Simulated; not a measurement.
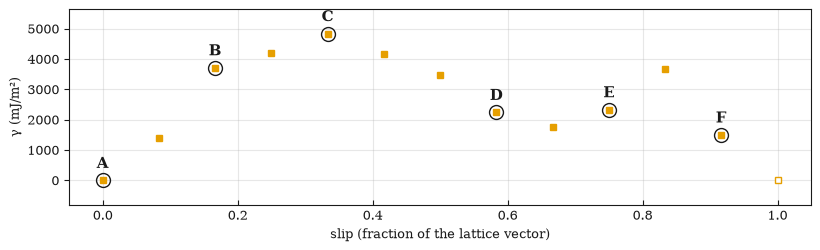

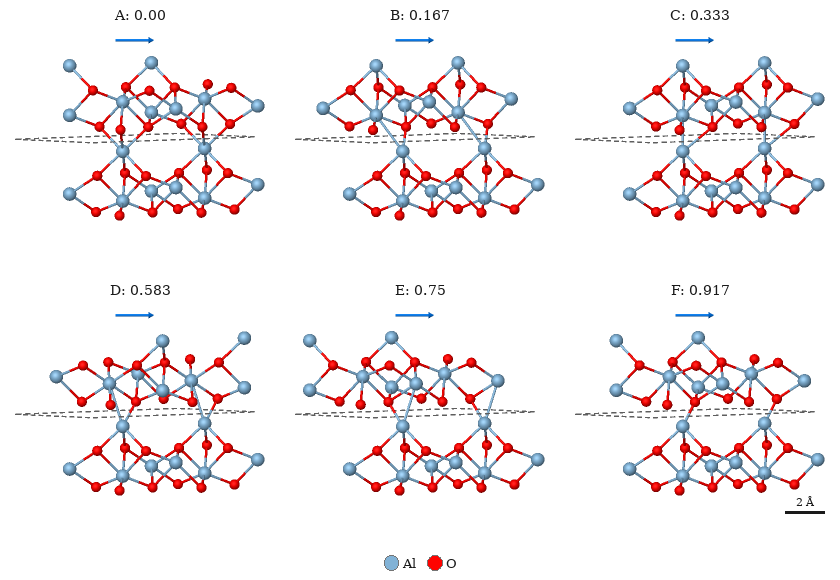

Solid Al₂O₃ (R-3): the crystal above a cut along the (0 0 −1) plane of the conventional cell (between a plane of Al below and one of O above, 1.23 Å apart) is slid rigidly by fractions of an in-plane lattice vector 8.32 Å long (a generalised stacking fault). One cut stands in each cell, which starts 8.9 Å high; nothing is relaxed, and the dashed outline marks the cut, the arrow on top the direction of slip. The lettered frames are marked on the plot. Hollow markers are points alike by symmetry, not computed again. A ball-and-stick model of the layers on both sides of the cut, seen from the side, nearly along the cut plane.

The calculation used DFT r2SCAN, scalar-relativistic, plane waves, PAW. Settings: plane-wave cutoff 500 eV; k-point mesh 6 × 6 × 3; occupations gaussian; smearing width 0.05 eV; no spin polarisation. Energies (free energies at the smearing named) are counted from the relaxed crystal.

> Read off the main features of the energy profile.

The curve starts and ends at zero, since a full lattice vector restores the crystal. Its highest computed point is 4838 mJ/m² at slip 0.333. The local minimum at 0.667 (1776 mJ/m²) is a metastable fault on this line; the lower of the two humps that part it from the perfect crystal is 3684 mJ/m² high. The path isn't symmetric about half-way. Relaxation across the fault would lower the values.

Run times: 12 of the runs behind this (r2SCAN single point; inputs of 20 atoms) needed 40 to 70 s of wall time each (median 50 s), on 2 threads of Intel Xeon Platinum 8375C (Ice Lake). Launch command: `dft run input.yaml --threads 2 --pin off --max-ram 5120MiB --backend cpu --events-out ev --progress --plain --runs-dir out`. The hosts were shared, and the program was a development build.
